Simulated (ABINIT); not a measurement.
Run report: Ti, geometry relaxation

The run: geometry relaxation of Ti (3 atoms in the cell). Method and program: Kohn-Sham DFT of a periodic cell, PBE, JTH PAW PBE v2.0, no spin polarisation (ABINIT 10.8.3).

The structure derives from a Materials Project entry. The input holds or restrains some coordinates.

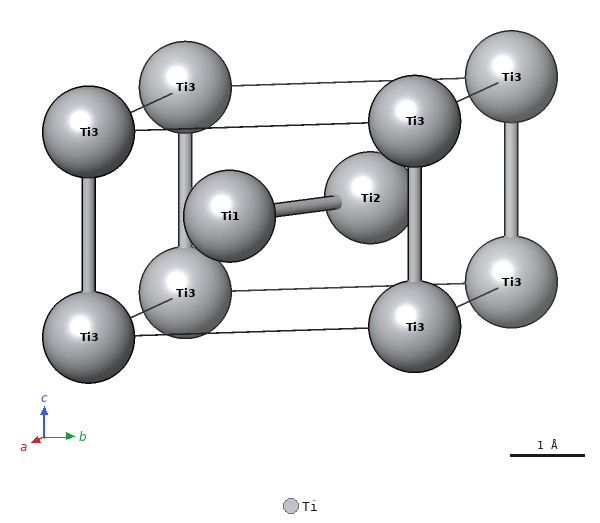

Fig. 1: The starting structure (ball-and-stick view of the cell of the calculation, seen slightly off an axis; atoms are numbered from 1 in the order of the input). An atom can appear more than once, as a periodic image.

### Input
```python
import json, os
import numpy as np
from ase.constraints import FixSymmetry
from ase.optimize import BFGS
from ase.filters import FrechetCellFilter
from ase.units import GPa
from ase.calculators.abinit import Abinit, AbinitProfile
from ase import Atoms

atoms = Atoms(['Ti', 'Ti', 'Ti'],
              cell=[[4.5673748306, 0.0, 0.0], [-2.2836874153, 3.9554626319, 0.0], [0.0, 0.0, 2.82624427]],
              scaled_positions=[[0.6666666667, 0.3333333333, 0.5], [0.3333333333, 0.6666666667, 0.5], [0.0, 0.0, 0.0]],
              pbc=True)

profile = AbinitProfile(command='abinit', pp_paths=[os.path.abspath('pseudos')])
params = dict(
    pps='pawxml', xc='PBE',
    chksymtnons=0,
    tolsym=1e-05,
    ecut=408.1708,
    pawecutdg=816.3416,
    pawxcdev=0,
    pawovlp=-1,
    kptopt=1,
    ngkpt=[7, 7, 9],
    nshiftk=1,
    shiftk=[0.0, 0.0, 0.0],
    ixc=11,
    nband=22,
    occopt=3,
    tsmear=0.05,
    nstep=100,
    tolvrs=1e-09,
    prtwf=0,
    prtden=0,
    ecutsm=0.5,
)

atoms.calc = Abinit(profile=profile, directory='run', **params)
atoms.set_constraint(FixSymmetry(atoms, symprec=1e-4))
opt = BFGS(FrechetCellFilter(atoms), trajectory='opt.traj')
converged = opt.run(fmax=0.02, steps=30)
print('converged', converged)
print('cell (A)', np.round(atoms.cell[:], 5).tolist())
energy = atoms.get_potential_energy()
forces = atoms.get_forces()
stress = atoms.get_stress()
print(f'energy {energy:.6f} eV')
print('forces (eV/A)')
print(np.round(forces, 5))
print('stress (GPa, Voigt, tension positive)', np.round(stress / GPa, 4))
json.dump(dict(energy=energy, forces=forces.tolist(), stress=stress.tolist(), cell=atoms.cell.tolist(), frac=atoms.get_scaled_positions(wrap=False).tolist()), open('results.json', 'w'))
```

### File abinit.in
```
chksymtnons 0
ecut 408.1708 eV
ecutsm 0.5
ixc 11
kptopt 1
natom 3
nband 22
ngkpt
7 7 9
nshiftk 1
nsppol 1
nstep 100
occopt 3
pawecutdg 816.3416 eV
pawovlp -1
pawxcdev 0
prtden 0
prtwf 0
shiftk
0.0 0.0 0.0
tolsym 1e-05
tolvrs 1e-09
tsmear 0.05 eV
#Definition of the unit cell
acell
1.00000000000000 1.00000000000000 1.00000000000000 Angstrom
rprim
4.58216216436112 -0.00000000000000 0.00000000000000
-2.29108108218056 3.96826883859661 -0.00000000000000
-0.00000000000000 0.00000000000000 2.83411105174044
chkprim 0 # Allow non-primitive cells
#Definition of the atom types
ntypat 1
znucl 22
#Enumerate different atomic species
typat
 1 1 1
pseudos "./pseudos/Ti.GGA_PBE-JTH.xml"
#Definition of the atoms
xcart
4.32951577784030 2.49964709929690 2.67784684899854
0.00000000043295 4.99929419884376 2.67784684899854
0.00000000043295 -0.00000000024996 0.00000000000000
chkexit 1 # abinit.exit file in the running directory terminates after the current SCF
```

Run on 1 thread of Arm Neoverse V2, 24 GiB of memory available, shared host.

Command:
```bash
python run.py
```

### What the program printed
```
Step          Energy          fmax
BFGS:    0    -4787.869795        0.116889
BFGS:    1    -4787.870315        0.097297
BFGS:    2    -4787.871449        0.006590
converged True
cell (A) [[4.58216, -0.0, 0.0], [-2.29108, 3.96827, -0.0], [-0.0, 0.0, 2.83411]]
energy -4787.871449 eV
forces (eV/A)
[[0. 0. 0.]
 [0. 0. 0.]
 [0. 0. 0.]]
stress (GPa, Voigt, tension positive) [-0.0368 -0.0368  0.0615  0.     -0.     -0.    ]
```

### Trajectory as extended XYZ (Å, eV, eV/Å), 3 frames, from step=0 to step=2
```
3
Lattice="4.5674 0.0000 0.0000 -2.2837 3.9555 0.0000 0.0000 0.0000 2.8262" Properties=species:S:1:pos:R:3:forces:R:3 step=0 energy=-4787.86979
Ti    2.2837    1.3185    1.4131    0.0000   0.0000   0.0000
Ti    0.0000    2.6370    1.4131    0.0000   0.0000   0.0000
Ti    0.0000    0.0000    0.0000    0.0000   0.0000   0.0000
3
Lattice="4.5699 0.0000 0.0000 -2.2850 3.9577 0.0000 0.0000 0.0000 2.8276" Properties=species:S:1:pos:R:3:forces:R:3 step=1 energy=-4787.87032
Ti    2.2850    1.3192    1.4138    0.0000   0.0000   0.0000
Ti    0.0000    2.6384    1.4138    0.0000   0.0000   0.0000
Ti    0.0000    0.0000    0.0000    0.0000   0.0000   0.0000
3
Lattice="4.5822 0.0000 0.0000 -2.2911 3.9683 0.0000 0.0000 0.0000 2.8341" Properties=species:S:1:pos:R:3:forces:R:3 step=2 energy=-4787.87145
Ti    2.2911    1.3228    1.4171    0.0000   0.0000   0.0000
Ti    0.0000    2.6455    1.4171    0.0000   0.0000   0.0000
Ti    0.0000    0.0000    0.0000    0.0000   0.0000   0.0000
```

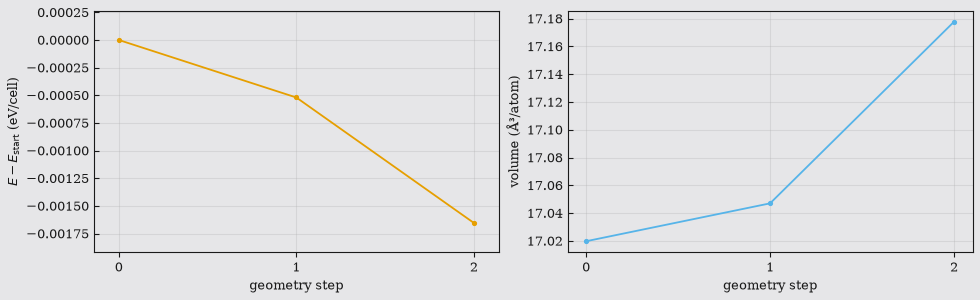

Fig. 2: Progress of the restrained relaxation, step by step (steps are counted from 0). No atom moves by more than 0.005 Å relative to the cell. The volume changes by +0.9 %, with a = b 4.567 → 4.582 Å (+0.3 %), c 2.826 → 2.834 Å (+0.3 %). Distances before and after: Ti1–Ti2 2.637 → 2.646 Å, Ti1–Ti1 2.826 → 2.834 Å. The space group stays P6/mmm (No. 191). Over 2 geometry steps the energy falls by 1.7 meV per cell of the calculation. All forces vanish by symmetry, so only the cell relaxes. (Atoms are counted from 1 in the order of the input.)

### Summary

| quantity | value |
| --- | --- |
| outcome | converged under the restraints of the input |
| space group (tolerance 0.01 Å) | P6/mmm (191) |
| electrons treated | 36 |
| free energy | −4787.8713 eV |
| gap on the k-point mesh | none (metallic) |
| pressure | 0.00 GPa |
| final volume | 51.53 Å³ |
| largest force (length of the vector) at the end, held atoms and coordinates included | under 0.001 eV/Å |
| final cell | a = 4.582 Å, b = 4.582 Å, c = 2.834 Å, α = 90.00°, β = 90.00°, γ = 120.00° |
| wall time | 99 s |
| peak memory | 0.12 GiB |
